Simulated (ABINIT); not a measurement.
# Electronic-structure run of ScAl₃ (part 4 of 4)

Continued. System: ScAl₃ (Pm-3m, 4 atoms in the cell). Method: Kohn-Sham DFT of a periodic cell, WC, JTH PAW PBE v2.0, no spin polarisation (ABINIT 10.8.3); cutoff 408.17 eV, 7×7×7 k-mesh, fermi-dirac of 0.05 eV. The structure derives from a Materials Project entry.

Geometry of the input (Å; fractional positions):
```
4.0878  0.0000  0.0000
0.0000  4.0878  0.0000
0.0000  0.0000  4.0878
Sc 0.0000  0.0000  0.0000
Al 0.5000  0.5000  0.0000
Al 0.0000  0.5000  0.5000
Al 0.5000  0.0000  0.5000
```

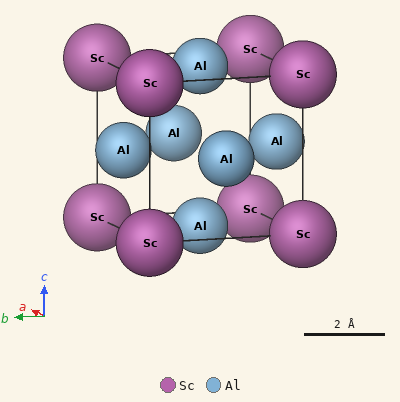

**Figure 1.** The structure as given in the input (spheres-only view of the cell of the calculation, seen at an oblique angle).

What the program printed, continued:
```
 -39.98881  -18.81091  -18.80971  -18.80957    3.42394    3.92032    4.10401    4.91219
   5.89441    5.91029    6.09766   10.01250   11.41473   11.42963   12.83130   12.85741
  12.87095   18.57027   18.76078   19.21988
 kpt#  33, nband= 20, wtk=  1.00000, kpt=  0.3750  0.5000  0.3750 (reduced coord)
 -39.98907  -18.81186  -18.80717  -18.80670    2.72337    3.57515    4.29776    5.34080
   6.00108    6.03306    6.79366   10.54097   11.42783   11.45539   12.75877   12.85740
  12.98928   17.06783   17.57770   17.83446
 kpt#  34, nband= 20, wtk=  1.00000, kpt=  0.3125  0.5000  0.3125 (reduced coord)
 -39.98945  -18.81329  -18.80320  -18.80240    2.10949    3.09040    4.61727    5.64435
   6.15458    6.38364    7.78498   10.93737   11.43442   11.47813   12.62058   12.82703
  13.43901   15.60582   16.55956   16.65161
 kpt#  35, nband= 20, wtk=  1.00000, kpt=  0.2500  0.5000  0.2500 (reduced coord)
 -39.98991  -18.81498  -18.79827  -18.79732    1.59975    2.58446    5.05568    5.95833
   6.37125    6.93222    8.85956   11.03239   11.27657   11.47915   12.35592   12.70702
  14.32672   14.34812   15.75747   15.85424
 kpt#  36, nband= 20, wtk=  1.00000, kpt=  0.1875  0.5000  0.1875 (reduced coord)
 -39.99038  -18.81670  -18.79305  -18.79224    1.20037    2.13775    5.59954    6.30963
   6.64464    7.63921    9.83089   10.92631   11.00791   11.36682   11.79323   12.48571
  13.45145   15.32595   15.34325   15.53285
 kpt#  37, nband= 20, wtk=  1.00000, kpt=  0.1250  0.5000  0.1250 (reduced coord)
 -39.99079  -18.81816  -18.78841  -18.78794    0.91404    1.79515    6.21730    6.67568
   6.95159    8.45529   10.35824   10.45248   10.91600   10.94414   11.18236   12.43490
  13.05405   15.12567   15.39244   15.52424
 kpt#  38, nband= 20, wtk=  1.00000, kpt=  0.0625  0.5000  0.0625 (reduced coord)
 -39.99106  -18.81914  -18.78520  -18.78506    0.74193    1.58128    6.81673    6.98570
   7.22923    9.29447   10.02365   10.07223   10.31728   10.75980   11.01294   12.70215
  12.89723   14.33944   15.65179   15.83635
 kpt#  39, nband= 20, wtk=  1.00000, kpt=  0.0000  0.5000  0.0000 (reduced coord)
 -39.99115  -18.81949  -18.78405  -18.78405    0.68452    1.50869    7.11529    7.11529
   7.35139    9.68237    9.84219    9.84219   10.21567   10.45339   10.97431   12.85319
  12.85319   14.00800   15.72523   16.19433

== END DATASET(S) ==============================================================
================================================================================

 -outvars: echo values of variables after computation  --------
            acell      1.8897261259E+00  1.8897261259E+00  1.8897261259E+00 Bohr
           etotal1    -5.3391858108E+01
            fcart1    -0.0000000000E+00 -0.0000000000E+00 -0.0000000000E+00
                      -0.0000000000E+00 -0.0000000000E+00 -0.0000000000E+00
                      -0.0000000000E+00 -0.0000000000E+00 -0.0000000000E+00
                      -0.0000000000E+00 -0.0000000000E+00 -0.0000000000E+00
            rprim      4.0878065700E+00  0.0000000000E+00  0.0000000000E+00
                       0.0000000000E+00  4.0878065700E+00  0.0000000000E+00
                       0.0000000000E+00  0.0000000000E+00  4.0878065700E+00
           strten1     2.9778327678E-05  2.9778327678E-05  2.9778327678E-05
                       0.0000000000E+00  0.0000000000E+00  0.0000000000E+00
           xangst      0.0000000000E+00  0.0000000000E+00  0.0000000000E+00
                       2.0439032850E+00  2.0439032850E+00  0.0000000000E+00
                       0.0000000000E+00  2.0439032850E+00  2.0439032850E+00
                       2.0439032850E+00  0.0000000000E+00  2.0439032850E+00
             xred      0.0000000000E+00  0.0000000000E+00  0.0000000000E+00
                       5.0000000000E-01  5.0000000000E-01  0.0000000000E+00
                       0.0000000000E+00  5.0000000000E-01  5.0000000000E-01
                       5.0000000000E-01  0.0000000000E+00  5.0000000000E-01
 Calculation completed.
```

Key numbers:

| quantity | value |
| --- | --- |
| outcome | converged |
| space group (tolerance 0.01 Å) | Pm-3m (221) |
| electrons treated | 20 |
| free energy | −1452.8665 eV |
| Fermi energy | 8.739 eV |
| gap on the k-point mesh | none (metallic) |
| pressure | −0.88 GPa |
| largest force (length of the vector) | under 0.001 eV/Å |
| hardware | 1 thread of Intel Xeon (Sapphire Rapids), 16 GiB of memory available, shared host |
| wall time | 31 s |
| peak memory | 0.13 GiB |
